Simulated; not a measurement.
## GaP: a changed input and its effect

System: GaP (R-3m, 12 atoms in the cell).
Method of run 1: DFT PBEsol, scalar-relativistic, plane waves, PAW, PAW set soft_1, no spin polarisation.

The structure derives from a Materials Project entry. Text and figures count atoms from 1; the logs count them from 0 in places.

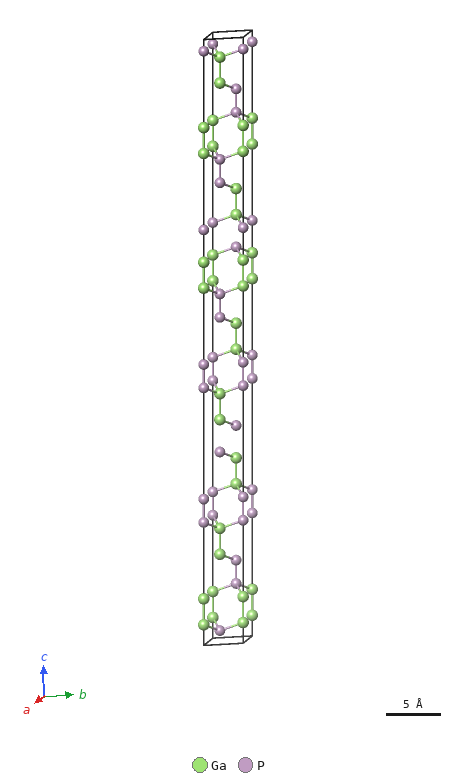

Figure 1. The structure (ball-and-stick view of the cell 3 times as large as that of the calculation, set on its symmetry axes, seen slightly off an axis). An atom can appear more than once, as a periodic image.

## Input file, run 1
```yaml
crystal:
  lattice:
    - [-3.8296334783, 0.0, 0.0]
    - [-1.9148167392, -3.3165598794, 0.0]
    - [-3.8296334783, -2.2110399196, 19.0758891861]
  atoms:
    - { symbol: Ga, position: [0.3761114852, 0.3761114852, 0.4358327722] }
    - { symbol: Ga, position: [-0.0683329593, 0.9316670407, 0.1024994389] }
    - { symbol: Ga, position: [-0.1794440704, -0.1794440704, 0.7691661056] }
    - { symbol: Ga, position: [0.290510737, 0.290510737, 0.5642338944] }
    - { symbol: Ga, position: [0.8460662926, 0.8460662926, 0.2309005611] }
    - { symbol: Ga, position: [-0.2650448185, -0.2650448185, 0.8975672278] }
    - { symbol: P, position: [0.6281134302, 0.6281134302, 0.0578298548] }
    - { symbol: P, position: [0.517002319, 0.517002319, 0.7244965214] }
    - { symbol: P, position: [0.0725578746, 0.0725578746, 0.3911631881] }
    - { symbol: P, position: [0.0385087921, 0.0385087921, 0.9422368119] }
    - { symbol: P, position: [0.5940643476, 0.5940643476, 0.6089034786] }
    - { symbol: P, position: [0.1496199032, 0.1496199032, 0.2755701452] }
basis:
  ecutwfc: 420
kpoints:
  mp_grid: { grid: [8, 8, 2] }
hamiltonian:
  xc: pbesol
  pseudopotentials: { kind: paw, paw: { folder: soft_1 } }
scf:
  occupations: { method: gaussian, width: 0.05 }
output:
  forces: true
  stress: true
  eigenvalues: true
```

Launched with:
```bash
dft run input.yaml --threads 2 --pin off --max-ram 4096MiB --backend cpu --events-out ev --progress --plain --runs-dir out
```

Hardware: 2 threads of Arm Neoverse N1, 98 GiB of memory available, shared host.

## Output, shortened to warnings, some set-up lines, iterations and results (run 1)
```
Warning: [file] the record states the generating functional pbe (its physics header spells it `PBE`), which answers neither for hamiltonian.xc's functional nor for the pbesol family's — results may be inconsistent (PPs are generated against a specific XC)
Warning: [file] the record states the generating functional pbe (its physics header spells it `PBE`), which answers neither for hamiltonian.xc's functional nor for the pbesol family's — results may be inconsistent (PPs are generated against a specific XC)
Warning: crystal.symmetry: narrowed to the stabiliser of the k-point mesh — unitary ops 12 → 4; excluded 8 operations that carry a point of the 8×8×2 mesh (shift [0, 0, 0]) off the mesh (the run samples exactly the mesh kpoints.mp_grid names, as under crystal.symmetry.detect: false, and its converged state has the mesh's symmetry, not the crystal's; ε∞, the Born charges and the force constants of …
Basis set: ecut = 420 eV, 4725 PW (Γ), exchange–correlation on 54×54×270 points (8 copies of the dense FFT grid, shifted against one another)
Symmetry: 4 space group operations
k-points: 42 of 128
Initial density: superposition of atomic densities (chi_scale 0.1, normalization cell, long waves kept (reshape's long-wave potential 0.09 eV rms))
[...]
SCF iter   1: F=—  HF=-26901.827842 eV  |F-HF|=—  |Δ(HF+E_count)|=         —  Δρ=4.12e-2  dr2=4.19e0  ethr=3.10e-3  ⟨swp⟩=8.1  Hψ=11770  notcnv=0  defer=36
SCF iter   2: F=—  HF=-26901.360328 eV  |F-HF|=—  |Δ(HF+E_count)|=   4.68e-1  Δρ=2.57e-2  dr2=2.19e0  ethr=3.10e-3  ⟨swp⟩=1.7  Hψ=3291  notcnv=0  defer=152
SCF iter   3: F=—  HF=-26900.981010 eV  |F-HF|=—  |Δ(HF+E_count)|=   3.79e-1  Δρ=5.87e-3  dr2=4.23e-1  ethr=2.03e-3  ⟨swp⟩=3.0  Hψ=4041  notcnv=0  defer=190
SCF iter   4: F=—  HF=-26900.945668 eV  |F-HF|=—  |Δ(HF+E_count)|=   3.53e-2  Δρ=3.14e-3  dr2=2.28e-1  ethr=3.91e-4  ⟨swp⟩=2.2  Hψ=5415  notcnv=0  defer=189
SCF iter   5: F=—  HF=-26900.932626 eV  |F-HF|=—  |Δ(HF+E_count)|=   1.30e-2  Δρ=1.50e-3  dr2=9.68e-2  ethr=2.11e-4  ⟨swp⟩=2.0  Hψ=3139  notcnv=0  defer=195
[... 5 lines ...]
SCF iter  11: F=—  HF=-26900.926615 eV  |F-HF|=—  |Δ(HF+E_count)|=   7.97e-5  Δρ=1.99e-5  dr2=6.34e-6  ethr=2.85e-8  ⟨swp⟩=2.0  Hψ=3046  notcnv=0  defer=197
SCF iter  12: F=—  HF=-26900.926614 eV  |F-HF|=—  |Δ(HF+E_count)|=   6.65e-7  Δρ=1.15e-5  dr2=6.61e-7  ethr=5.87e-9  ⟨swp⟩=2.0  Hψ=4800  notcnv=0  defer=197
SCF iter  13: F=—  HF=-26900.926615 eV  |F-HF|=—  |Δ(HF+E_count)|=   2.71e-7  Δρ=1.04e-5  dr2=2.11e-7  ethr=6.12e-10  ⟨swp⟩=2.0  Hψ=4849  notcnv=0  defer=197
SCF iter  14: F=-26900.926614 eV  HF=-26900.926614 eV  |F-HF|=2.10e-8  |Δ(HF+E_count)|=   1.94e-7  Δρ=2.56e-6  dr2=4.43e-8  ethr=9.26e-11  ⟨swp⟩=15.4  Hψ=15699  notcnv=0
SCF 1 converged in 14 iterations: F = -26900.926614 eV  dr2 = 4.43e-8
SCF converged after 14 iterations
Free energy (F): -26900.926614 eV
Harris-Foulkes:  -26900.926614 eV  (|F-HF|=2.10e-8)
Internal energy: -26900.914604 eV  (E = F + TS)
E sigma→0 (E₀):  -26900.920609 eV
Entropy (-TS):   -0.012010 eV (-1.001 meV/atom)
Fermi energy:    7.351405 eV
--- Per-component energies (eV) ---
  E_band       = -351.480644
  E_kinetic    = 1082.532022
  E_local      = -10266.203476  (includes V_loc(G=0)·N_el)
  E_nonlocal   = -361.440460
  E_hartree    = 6186.414188
  E_xc         = -810.395739
  E_vxc        = -703.136777  (∫ρ·V_xc dr)
  E_paw        = -14964.376523  (= ΣΔE_a)
  E_vpaw       = -2476.054150  (= ΣTr[D̂ρ^β])
  E_aug_tail   = -0.001285  (compensation charges beyond the density's cutoff)
  E_ewald      = -7772.897784
  E_core_change = 5.454451  (= ΣΔE_core)
  E_smearing   = -0.012010  (= −TS)
  E_closure    = -0.000000  (closes the sum)
  Σ components = -26900.926614   (vs F -26900.926614, Δ=0.00e0)
--- Forces (eV/Å), atoms counted from 1 ---
  atom   1  Ga     0.00078229     0.00045166    -0.03338799
  atom   2  Ga    -0.01232134    -0.00711373    -0.40264171
  atom   3  Ga     0.00314090     0.00181340    -0.26534202
  atom   4  Ga    -0.00078229    -0.00045166     0.03338799
  atom   5  Ga    -0.00314090    -0.00181340     0.26534202
  atom   6  Ga     0.01232134     0.00711373     0.40264171
  atom   7  P     -0.01088210    -0.00628278     0.64806984
  atom   8  P     -0.00351745    -0.00203080     0.12914838
  atom   9  P     -0.00668428    -0.00385917     0.06279667
  atom  10  P      0.01088210     0.00628278    -0.64806984
  atom  11  P      0.00668428     0.00385917    -0.06279667
  atom  12  P      0.00351745     0.00203080    -0.12914838
  max |Σ_I F_I| component: 1.94e-16 eV/Å
--- Stress (GPa, compression-positive) ---
       -0.477054      -0.007133      -0.100883
       -0.007133      -0.468817      -0.058245
       -0.100883      -0.058245       1.129075
  P = ⅓ Tr σ = 0.0611 GPa (0.611 kbar)
```

The input of run 2 differs as follows (lines with − go, lines with + come):
```diff
-  ecutwfc: 420
+  xc_grid: 2
+total_charge: 1
```

How does run 2 compare with run 1?

The total energies belong to different systems, so their difference says nothing on which is more stable or more accurate. The pressure goes from 0.06 to 0.87 GPa. The largest force goes from 0.648 to 0.820 eV/Å. A charged cell is computed with a uniform neutralising background, so its energy and pressure depend on the cell and aren't those of a real crystal. The number of SCF iterations is the same.

## Output, shortened to warnings, some set-up lines, iterations and results (run 2)
```
Warning: [file] the record states the generating functional pbe (its physics header spells it `PBE`), which answers neither for hamiltonian.xc's functional nor for the pbesol family's — results may be inconsistent (PPs are generated against a specific XC)
Warning: [file] the record states the generating functional pbe (its physics header spells it `PBE`), which answers neither for hamiltonian.xc's functional nor for the pbesol family's — results may be inconsistent (PPs are generated against a specific XC)
Warning: crystal.symmetry: narrowed to the stabiliser of the k-point mesh — unitary ops 12 → 4; excluded 8 operations that carry a point of the 8×8×2 mesh (shift [0, 0, 0]) off the mesh (the run samples exactly the mesh kpoints.mp_grid names, as under crystal.symmetry.detect: false, and its converged state has the mesh's symmetry, not the crystal's; ε∞, the Born charges and the force constants of …
Basis set: ecut = 420 eV, 4725 PW (Γ), exchange–correlation on 54×54×270 points (8 copies of the dense FFT grid, shifted against one another)
Symmetry: 4 space group operations
k-points: 42 of 128
Initial density: superposition of atomic densities (chi_scale 0.1, normalization cell, long waves kept (reshape's long-wave potential 0.09 eV rms))
[...]
SCF iter   1: F=—  HF=-26910.671591 eV  |F-HF|=—  |Δ(HF+E_count)|=         —  Δρ=6.26e-2  dr2=8.09e0  ethr=3.10e-3  ⟨swp⟩=8.0  Hψ=11714  notcnv=0  defer=48
SCF iter   2: F=—  HF=-26909.126359 eV  |F-HF|=—  |Δ(HF+E_count)|=    1.55e0  Δρ=3.11e-2  dr2=2.80e0  ethr=3.10e-3  ⟨swp⟩=3.4  Hψ=5792  notcnv=0  defer=209
SCF iter   3: F=—  HF=-26908.346683 eV  |F-HF|=—  |Δ(HF+E_count)|=   7.80e-1  Δρ=1.02e-2  dr2=4.77e-1  ethr=2.62e-3  ⟨swp⟩=2.3  Hψ=5153  notcnv=0  defer=209
SCF iter   4: F=—  HF=-26908.130799 eV  |F-HF|=—  |Δ(HF+E_count)|=   2.16e-1  Δρ=5.46e-3  dr2=1.66e-1  ethr=4.46e-4  ⟨swp⟩=3.0  Hψ=5473  notcnv=0  defer=207
SCF iter   5: F=—  HF=-26908.128524 eV  |F-HF|=—  |Δ(HF+E_count)|=   2.27e-3  Δρ=1.08e-3  dr2=1.14e-2  ethr=1.55e-4  ⟨swp⟩=3.0  Hψ=5127  notcnv=0  defer=207
[... 5 lines ...]
SCF iter  11: F=—  HF=-26908.129987 eV  |F-HF|=—  |Δ(HF+E_count)|=   2.27e-6  Δρ=8.16e-6  dr2=1.50e-6  ethr=2.52e-9  ⟨swp⟩=2.1  Hψ=4614  notcnv=0  defer=196
SCF iter  12: F=—  HF=-26908.129987 eV  |F-HF|=—  |Δ(HF+E_count)|=   2.28e-7  Δρ=7.21e-6  dr2=4.10e-7  ethr=1.40e-9  ⟨swp⟩=2.0  Hψ=4509  notcnv=0  defer=196
SCF iter  13: F=—  HF=-26908.129987 eV  |F-HF|=—  |Δ(HF+E_count)|=   6.55e-8  Δρ=3.88e-6  dr2=2.60e-7  ethr=3.83e-10  ⟨swp⟩=2.0  Hψ=4641  notcnv=0  defer=196
SCF iter  14: F=-26908.129987 eV  HF=-26908.129987 eV  |F-HF|=5.05e-8  |Δ(HF+E_count)|=   2.69e-8  Δρ=1.58e-6  dr2=6.28e-8  ethr=9.35e-11  ⟨swp⟩=14.0  Hψ=14367  notcnv=0
SCF 1 converged in 14 iterations: F = -26908.129987 eV  dr2 = 6.28e-8
SCF converged after 14 iterations
Free energy (F): -26908.129987 eV
Harris-Foulkes:  -26908.129987 eV  (|F-HF|=5.05e-8)
Internal energy: -26908.124475 eV  (E = F + TS)
E sigma→0 (E₀):  -26908.127231 eV
Entropy (-TS):   -0.005512 eV (-0.459 meV/atom)
Fermi energy:    7.056606 eV
--- Per-component energies (eV) ---
  E_band       = -360.305144
  E_kinetic    = 1068.240972
  E_local      = -10263.651311  (includes V_loc(G=0)·N_el)
  E_nonlocal   = -363.609913
  E_hartree    = 6181.559078
  E_xc         = -799.686285
  E_vxc        = -689.302706  (∫ρ·V_xc dr)
  E_paw        = -14963.532398  (= ΣΔE_a)
  E_vpaw       = -2475.098838  (= ΣTr[D̂ρ^β])
  E_aug_tail   = -0.001285  (compensation charges beyond the density's cutoff)
  E_ewald      = -7772.897784
  E_core_change = 5.454451  (= ΣΔE_core)
  E_smearing   = -0.005512  (= −TS)
  E_closure    = 0.000000  (closes the sum)
  E_deformation_potential = 13.502496  (in the stress; not in F)
  Σ components = -26908.129987   (vs F -26908.129987, Δ=0.00e0)
--- Forces (eV/Å), atoms counted from 1 ---
  atom   1  Ga     0.00064094     0.00037005    -0.13216646
  atom   2  Ga     0.00795351     0.00459196    -0.81946967
  atom   3  Ga    -0.00556016    -0.00321016    -0.68002556
  atom   4  Ga    -0.00064094    -0.00037005     0.13216646
  atom   5  Ga     0.00556016     0.00321016     0.68002556
  atom   6  Ga    -0.00795351    -0.00459196     0.81946967
  atom   7  P      0.00652964     0.00376989     0.53775963
  atom   8  P      0.00258136     0.00149035     0.34618710
  atom   9  P      0.00046392     0.00026785    -0.02817036
  atom  10  P     -0.00652964    -0.00376989    -0.53775963
  atom  11  P     -0.00046392    -0.00026785     0.02817036
  atom  12  P     -0.00258136    -0.00149035    -0.34618710
  max |Σ_I F_I| component: 2.22e-16 eV/Å
--- Stress (GPa, compression-positive) ---
        1.290605      -0.000075       0.073478
       -0.000075       1.290691       0.042423
        0.073478       0.042423       0.017094
  P = ⅓ Tr σ = 0.8661 GPa (8.661 kbar)
```

## The two runs side by side

| quantity | run 1 | run 2 |
| --- | --- | --- |
| outcome | converged | converged |
| free energy per atom (eV) | −2241.7439 | −2242.3442 |
| energy per atom, smearing taken to zero (eV) | −2241.7434 | −2242.3439 |
| gap on the mesh (eV) | 0.00 | 0.00 |
| pressure (GPa) | 0.06 | 0.87 |
| largest force (eV/Å) | 0.648 | 0.820 |
| SCF iterations | 14 | 14 |
| irreducible k-points | 42 | 42 |
| plane waves at Γ | 4725 | 4725 |
| wall time (shared host) | 46 s | 50 s |

For both runs: Warnings: the PAW datasets were made with another functional; the k-point mesh lowers the symmetry that the run can use. For run 2: The cell is charged and computed with a neutralising background, so its energy and pressure depend on the cell and aren't those of a real crystal.
